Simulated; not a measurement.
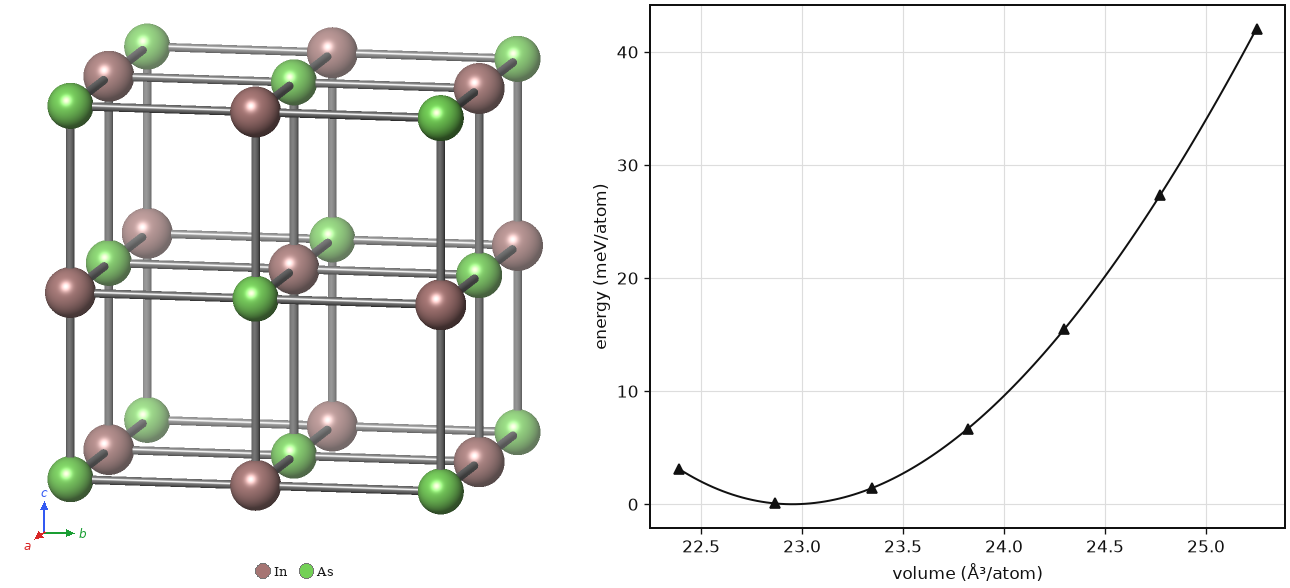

The figure shows the energy against volume for InAs, space group Fm-3m (No. 225). The conventional cell is drawn beside the plot.

Cell as given: a = 4.069 Å, b = 4.069 Å, c = 4.069 Å, α = 60.00°, β = 60.00°, γ = 60.00°; 2 atoms.

How it was computed, with an electronic-structure code: plane-wave DFT, no spin polarisation; energies at scaled volumes of the given cell, shape and fractions fixed, counted from the fit's minimum, third-order Birch-Murnaghan fit. Level: r2SCAN.

- k mesh: 8×8×8
- occupations: Fermi–Dirac
- smearing width: 0.05 eV
- potentials: built-in PAW
- wave cutoff: 500 eV
- density cutoff: 2000 eV

This calculation gives: equilibrium volume 22.95 Å³/atom and bulk modulus 69.6 GPa.

Now the level changes from r2SCAN to PBEsol. The second calculation uses wave cutoff 420.0 eV. What happens?

The equilibrium volume falls from 22.95 to 22.60 Å³/atom (−1.5 %) and the bulk modulus rises from 69.6 to 71.5 GPa (+2.7 %).

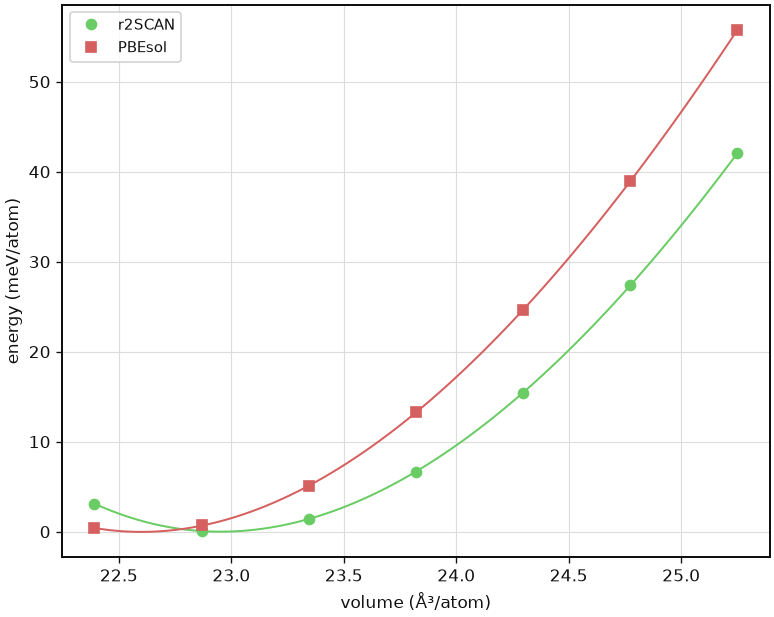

The two results together.

V0 and the bulk modulus come from third-order Birch–Murnaghan fits.

Wall times with 2 atoms in the input: PBEsol single point (7 runs), 0.95 to 1.2 s each; r2SCAN single point (7 runs), 2.1 to 3 s each; PBEsol equation of state, 7.4 s; r2SCAN equation of state, 17 s. They ran on 2 threads of Arm Neoverse V1. Each time covers all that its run computed. The hosts were shared, and the program was a development build.
